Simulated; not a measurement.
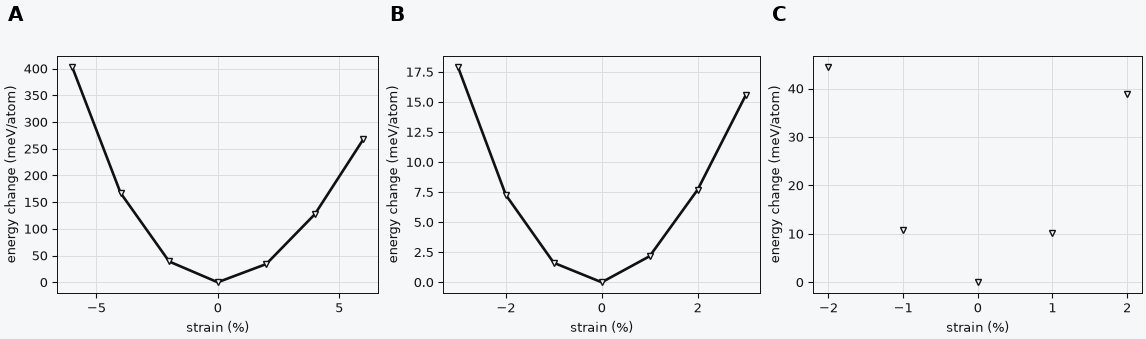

Each panel shows the energy change against strain for one of these solids: Ag, P6_3/mmc (No. 194), 17.9 Å³/atom, strain kind biaxial ab; MoP, P-6m2 (No. 187), 14.5 Å³/atom, strain kind isotropic; W₃N₄, Pm-3m (No. 221), 10.7 Å³/atom, strain kind isotropic.

Calculation: energy, stress and cell of a relaxed crystal along a series of strains, atoms and what the cell freedom names relaxed within the symmetry; stress is positive in compression; plane waves with PAW datasets, Γ-centred k mesh; energies extrapolated to zero smearing. Level: PBE, no spin polarisation.

Q: Match the panels to the solids.

A: A is MoP (energy change from 0 meV/atom to 404 meV/atom); B is Ag (energy change from 0.00 meV/atom to 17.95 meV/atom); C is W₃N₄ (energy change from 0.00 meV/atom to 44.54 meV/atom).

For Ag, limits of the calculation: given cell holds a small stress on this mesh.

For MoP, limits of the calculation: far from the equilibrium volume.

Timing: 19 timed runs behind this (inputs of 2 to 7 atoms) needed 2.7 to 99 s of wall time each (median 13 s), on 1 to 2 threads of Intel Xeon Platinum 8259CL (Skylake/Cascade Lake) or Intel Xeon Platinum 8488C (Sapphire Rapids). The hosts were shared with other jobs. The program was a development build.
